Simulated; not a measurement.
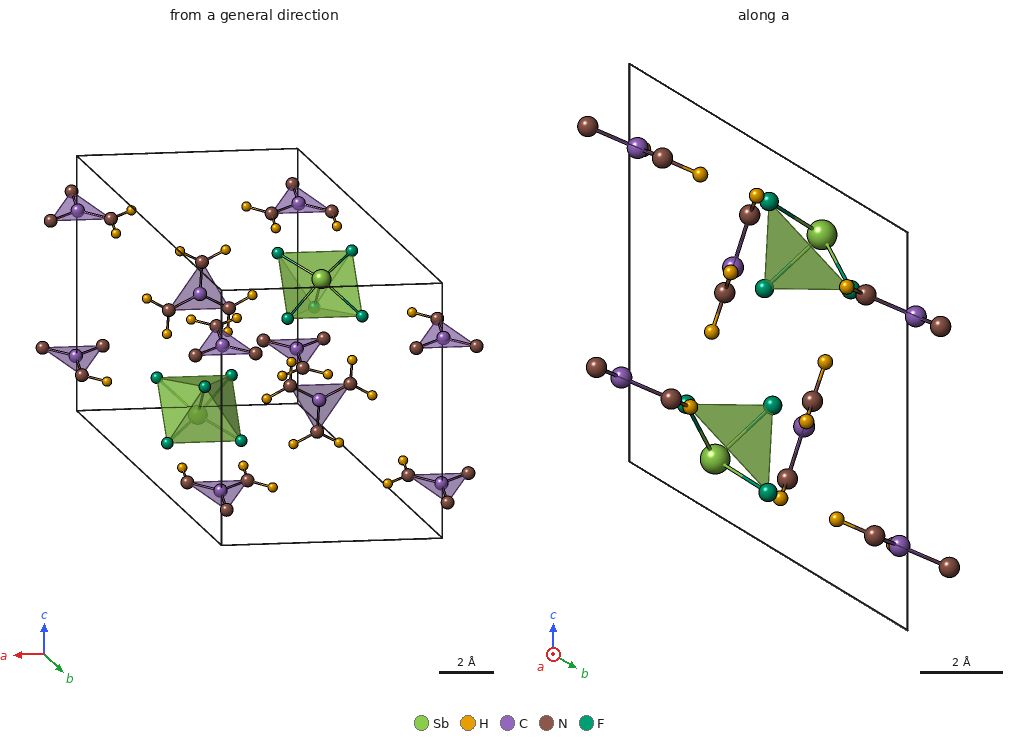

Crystal structure, polyhedral style, seen from a general direction and along the a axis. The wireframe shows the unit cell. A few atoms beyond the faces are included.

Edges and angles: a = 8.46 Å, b = 9.00 Å, c = 9.72 Å, α = 117.21°, β = 90.00°, γ = 118.01°.

The composition is SbH12C2N6F5.

What lattice type does the structure have?

Answer. Base-centred monoclinic.

What are the neighbours of C?

Answer. Three N in a trigonal planar arrangement at about 1.3 Å.

Describe the environment of the H atoms.

Answer. One N at about 1.0 Å.

Describe the bonded network.

Answer. The bonds build separate SbF5 and H6CN3 groups.

How are the polyhedra built and linked?

Answer. The polyhedra are CN3 triangles and SbF5 square pyramids; they share no atoms with one another.

It derives from a measured structure from the Crystallography Open Database. Earlier steps of the study may have refined or changed the cell and positions. The program was used for an electronic-structure calculation on it.

At this level of theory the cell isn't at rest (force components up to 1.1 eV/Å), so its distances can differ from those at equilibrium, the more so the softer the solid.

Timing: the run behind this (52 atoms in its input) took 2.8 min of wall time on one thread of Arm Neoverse V1, with a peak memory of 1.3 GiB. Launch command: `dft run input.yaml --threads 1 --pin off --max-ram 3072MiB --backend cpu --events-out ev --progress --plain --runs-dir out`. The host was shared, and the program was a development build.
